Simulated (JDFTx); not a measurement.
**C: 7 runs along one coordinate**

System: C (Fd-3m, 2 atoms in the cell).
Method: Kohn-Sham DFT of a periodic cell, PBEsol, PseudoDojo-SR-PBEsol-0.4.1-standard, no spin polarisation (JDFTx 1.7.0 (patched build)).

The 7 runs differ only in the geometry, by an even scaling of the cell at fixed fractional positions. The structure derives from an entry of the Crystallography Open Database.

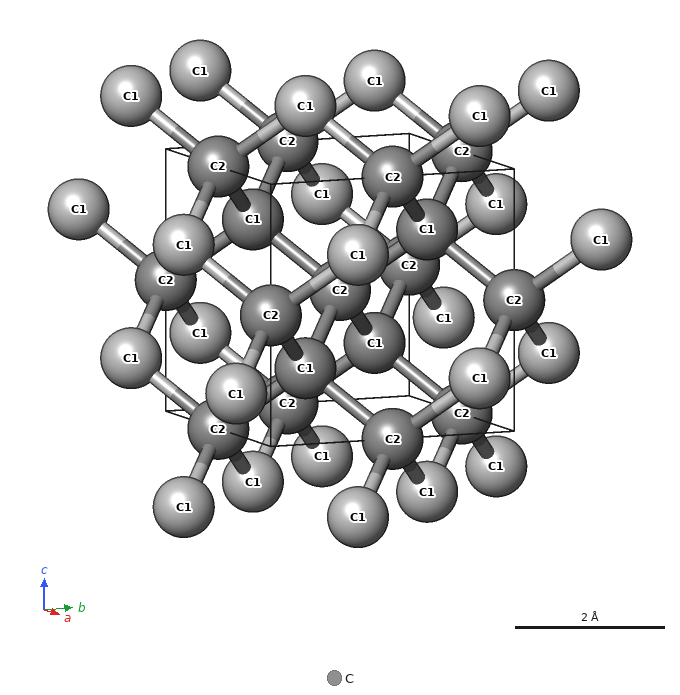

Figure 1. The structure of run 4 (ball-and-stick view of the cell 4 times as large as that of the calculation, set on its symmetry axes, seen slightly off an axis; neighbours outside the cell are drawn fainter; atoms are numbered from 1 in the order of the input). An atom can appear more than once, as a periodic image.

## Input of run 4
```
lattice \
    0.0000000000     3.3700808789     3.3700808789 \
    3.3700808789     0.0000000000     3.3700808789 \
    3.3700808789     3.3700808789     0.0000000000
coords-type Cartesian
ion C      5.0551213183     5.0551213183     5.0551213183 1
ion C      3.3700808789     3.3700808789     3.3700808789 1

ion-species pseudo/C.upf
elec-cutoff 41 328
elec-ex-corr gga-PBEsol
kpoint-folding 13 13 13
elec-smearing Fermi 0.0018374661
elec-n-bands 9
electronic-SCF nIterations 100 energyDiffThreshold 1e-09
electronic-minimize nIterations 30 energyDiffThreshold 1e-7
forces-output-coords Cartesian

dump-name run.$VAR
dump End Ecomponents EigStats BandEigs Kpoints Forces Stress
```

Command:
```bash
jdftx -c 1 -i C.in -o C.out
```

Run 2 differs from it as follows:
```diff
-    0.0000000000     3.3700808789     3.3700808789 \
-    3.3700808789     0.0000000000     3.3700808789 \
-    3.3700808789     3.3700808789     0.0000000000
+    0.0000000000     3.3245336620     3.3245336620 \
+    3.3245336620     0.0000000000     3.3245336620 \
+    3.3245336620     3.3245336620     0.0000000000
-ion C      5.0551213183     5.0551213183     5.0551213183 1
-ion C      3.3700808789     3.3700808789     3.3700808789 1
+ion C      4.9868004930     4.9868004930     4.9868004930 1
+ion C      3.3245336620     3.3245336620     3.3245336620 1
```

## Results, with one run withheld

```csv
run,volume per atom (Å³),"free energy per atom, from the lowest run given (meV)",pressure (GPa),gap on the mesh (eV)
1,5.332,24.26,27.11,4.20
2,5.445,?,?,?
3,5.558,1.04,5.94,4.10
4,5.672,0.00,−3.24,4.05
5,5.785,5.16,−11.60,4.01
6,5.899,15.97,−19.21,3.96
7,6.012,31.92,−26.13,3.92
```

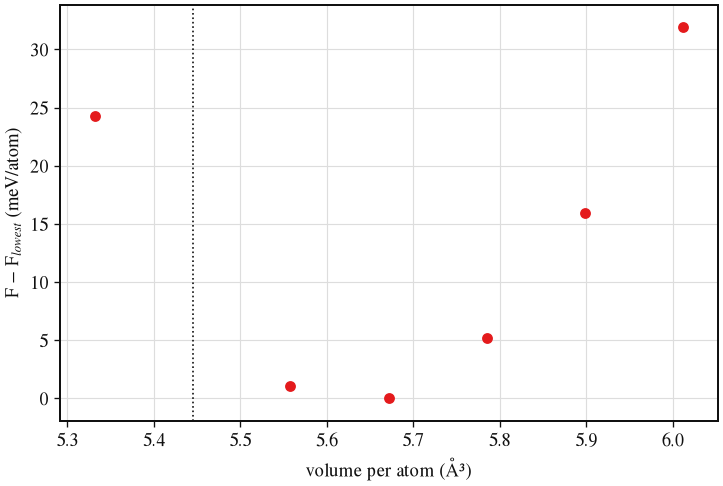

Figure 2. Free energy per atom of the runs given; the dotted line marks run 2.

Estimate the energy of run 2 from the others.

A cubic polynomial in V^(−2/3) (the Birch–Murnaghan form), fitted to the 6 runs given, misses them by at most 0.04 meV per atom. With x = V^(−2/3) − 0.31331 Å⁻², it reads F = 0.78404 − 913.15 x + 1.7899e+05 x² − 76887 x³ (meV per atom). At run 2 it gives 8.92 meV per atom, and the run itself gives 8.91. The slope of the fit gives a pressure −dF/dV of 16.28 GPa there, and the run prints 16.02 GPa. The two needn't agree exactly: the fit is approximate, and the printed stress is taken on a finite basis. The fit has its minimum at 5.633 Å³ per atom, where V d²F/dV² gives 450 GPa: the bulk modulus at this level, since symmetry fixes the shape and the positions. The gap on the mesh goes, without turning, from 4.20 eV in run 1 to 3.92 eV in run 7; run 2 has 4.15 eV. These are gaps of this functional on this mesh, which can miss the band edges; they aren't the measured gap.

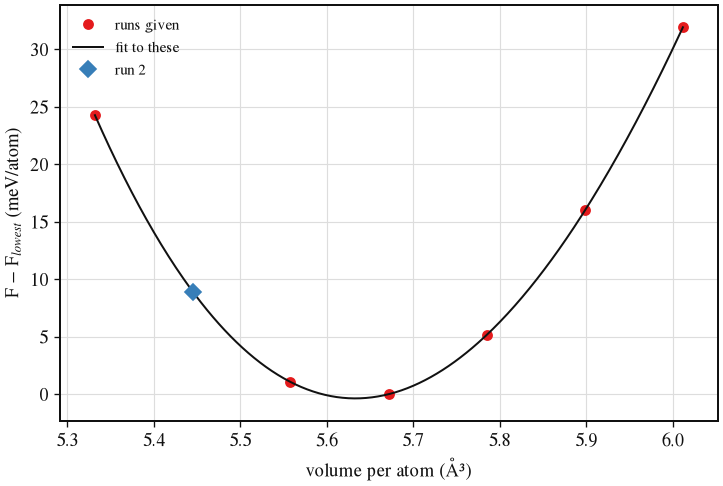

Figure 3. The fit and the withheld run.

## Some lines of the output (run 2)
```
[...]
unit cell volume = 73.489
     Etot =      -11.4333771612324142
        F =      -11.4333771612324160
	HOMO-LUMO gap: +0.152404
	Optical gap  : +0.208655 at state 0 ( [ +0.000000 +0.000000 +0.000000 ] spin 0 )
```

Timing: 7 timed runs behind this (PBEsol equation of state; inputs of 2 atoms) took 8.6 to 9.2 s of wall time each (median 9.1 s), on one thread of AMD EPYC 9R45 (Zen 5). The hosts were shared with other jobs.
